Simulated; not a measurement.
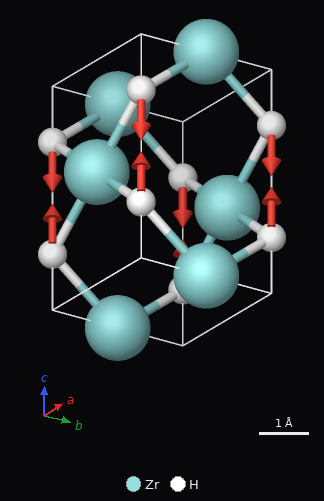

One vibrational mode of solid ZrH at the zone centre. Displacements are drawn as red arrows; their common scale and sign are arbitrary. The picture is a ball-and-stick view of the cell of the calculation, seen from a free direction.

Level of theory: DFT PBE, scalar-relativistic, plane waves, PAW.

Input file:
```yaml
crystal:
  lattice:
    - [3.2352142895, 0.0, 0.0]
    - [0.0, 3.2352142895, 0.0]
    - [0.0, 0.0, 5.0186275299]
  atoms:
    - { symbol: Zr, position: [0.0, 0.5, 0.0] }
    - { symbol: Zr, position: [0.5, 0.0, 0.5] }
    - { symbol: H, position: [0.0, 0.0, 0.75] }
    - { symbol: H, position: [0.0, 0.0, 0.25] }
basis:
  ecutwfc: 420
kpoints:
  mp_grid: { grid: [14, 14, 10] }
hamiltonian:
  xc: pbe
scf:
  occupations: { method: fermi_dirac, width: 0.15 }
output:
  eigenvalues: true
phonons:
  method: dfpt
  eigenvectors: true
  qmesh: [2, 2, 1]
  temperatures: { t_max: 1000, t_step: 100 }
  qpath:
    path:
      - [[0.0, 0.0, 0.0], [0.0, 0.5, 0.0], [0.5, 0.5, 0.0], [0.0, 0.0, 0.0], [0.0, 0.0, 0.5], [0.0, 0.5, 0.5], [0.5, 0.5, 0.5], [0.0, 0.0, 0.5]]
      - [[0.0, 0.5, 0.0], [0.0, 0.5, 0.5]]
      - [[0.5, 0.5, 0.0], [0.5, 0.5, 0.5]]
    npoints: 8
```

Launched with:
```bash
dft run input.yaml --threads 1 --pin off --max-ram 2560MiB --backend cpu --events-out ev --progress --plain --runs-dir out
```

The frequencies depend somewhat on the k-mesh and the smearing.

**Give the symmetry, activity and frequency of this mode.**

This is the B₁g mode at 1300 cm⁻¹, the highest optical level, Raman-active by symmetry. The Zr atoms stay at rest; all motion is along c; atoms of one kind move against one another, with no net shift of their sublattice.

Cost: the PBE phonon run behind this needed 12 min of wall time on one thread of Arm Neoverse V1, with a peak memory of 1.2 GiB. The host was shared, and the program was a development build.
